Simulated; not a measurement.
AlN

The calculation's input:

```
crystal:
  lattice:
    - [0.0, 2.03734, 1.978]
    - [2.03734, 0.0, 1.978]
    - [2.03734, 2.03734, 0.0]
  atoms:
    - { symbol: Al, position: [0.0, 0.0, 0.0] }
    - { symbol: "N", position: [0.5, 0.5, 0.5] }
kpoints:
  mp_grid: { grid: [10, 10, 10] }
scf:
  occupations: { method: fermi_dirac, width: 0.02 }
hamiltonian:
  xc: pbe
  pseudopotentials: { kind: paw }
output:
  forces: true
  stress: true
  eigenvalues: true
  efg: { contact_densities: true }
  write_density: true
  write_potential: true
  elf: true
  volumetric_format: npy
```

Command:

```sh
dft run input.yaml --threads 1 --pin off --max-ram 3072MiB --backend cpu --events-out ev --progress --plain --runs-dir out
```

Below, planes, directions and counts refer to the conventional cell (a = 2.88 Å, b = 2.88 Å, c = 3.96 Å, α = 90.00°, β = 90.00°, γ = 90.00°).

Space group I4/mmm; changed on purpose from its base cell (equal xx and yy strain of +3 %, PAW files); computed pressure about 7 GPa in this cell.

The calculation used DFT, PBE, PAW with the program's default frozen-core files, scalar-relativistic.

**What will maps of the valence pseudo-density and electron localisation function show?**

Al–N (1.98 Å): ρ at the midpoint is about 0.57 e/Å³; the ELF peaks at about 0.85 in the valence shell of N, 0.8 Å from its nucleus, and is about 0.80 at the midpoint.

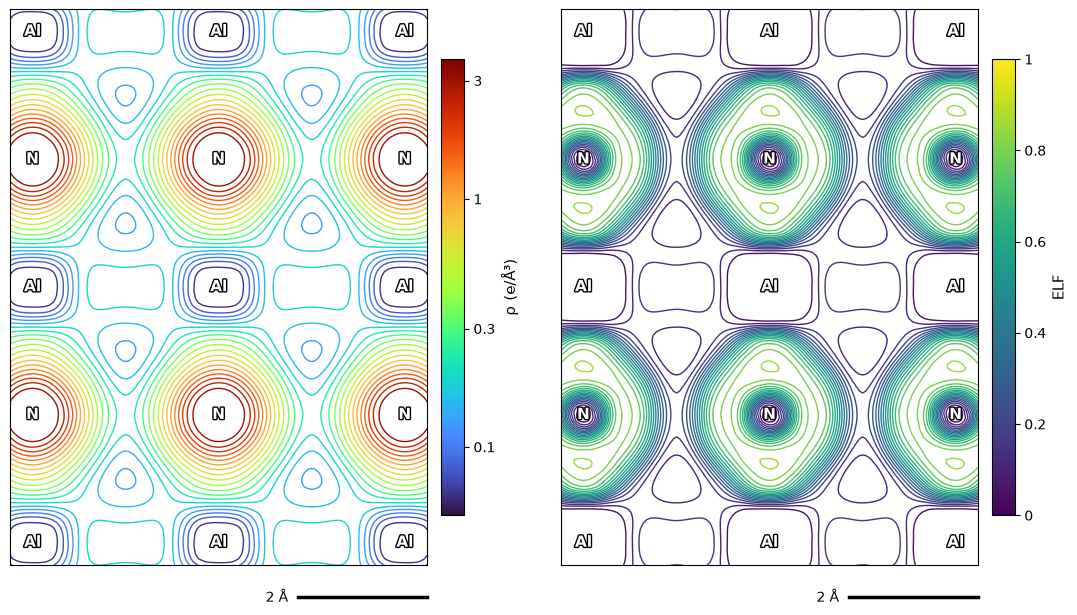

Computed valence pseudo-density and electron localisation function on the (100) plane of the conventional cell, in this order. 

The density is the valence pseudo-density of a PAW calculation; it isn't the true density close to the nuclei.

The run behind this (2 atoms in its input) took 2 s (wall time) on one thread of Intel Xeon Platinum 8488C (Sapphire Rapids), with a peak memory of 0.36 GiB. The host was shared, and the program was a development build.
